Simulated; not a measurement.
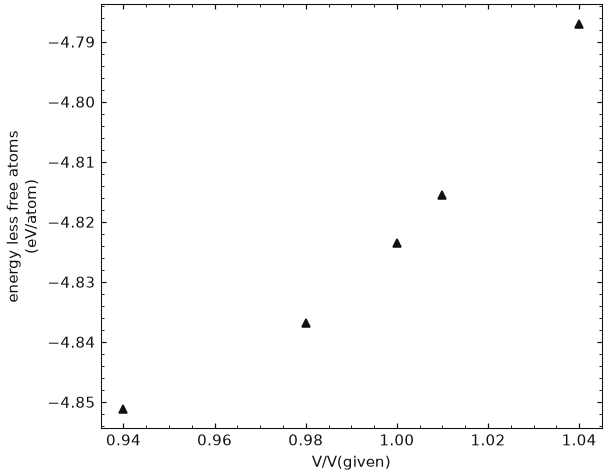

The plot gives the computed energy less free atoms against V/V(given).

Computed with an electronic-structure code: periodic Kohn-Sham DFT of a crystal at fixed atoms, scaled to the stated factor times the given cell; pressure positive in compression, energy less spherical unpolarised free atoms. Level: LDA.

For which of these solids was it computed?
A. Sn₂Ir, Fm-3m (No. 225), 21.2 Å³/atom
B. AgPt₃, Pm-3m (No. 221), 14.8 Å³/atom
C. YGa₂, P6/mmm (No. 191), 21.0 Å³/atom

C, YGa₂: energy less free atoms from −4.8512 eV/atom to −4.7870 eV/atom. The others give: AgPt₃, energy less free atoms from −6.5943 eV/atom to −6.5643 eV/atom; Sn₂Ir, energy less free atoms from −6.8543 eV/atom to −6.8089 eV/atom, V0 20.87 Å³/atom, B0 136 GPa.

For AgPt₃, limits of the calculation: no spin-orbit coupling on heavy atoms.

For Sn₂Ir, limits of the calculation: no spin-orbit coupling on heavy atoms.

For YGa₂, limits of the calculation: the volumes run don't bracket the minimum of the energy, so any equilibrium value is extrapolated; the atomic fractions, and in a volume scan the shape, are frozen while scaling, which makes layered, chain and framework solids too stiff.

Time and hardware: 18 timed runs behind this (inputs of 3 to 4 atoms) took 39 s to 2 min of wall time each (median 76 s), on one thread of Arm Neoverse V1 or Arm Neoverse V2. Launch command: `dft run input.yaml --threads 1 --pin off --max-ram 4096MiB --backend cpu --events-out ev --progress --plain --runs-dir out`. The hosts were shared with other jobs. The program was a development build.
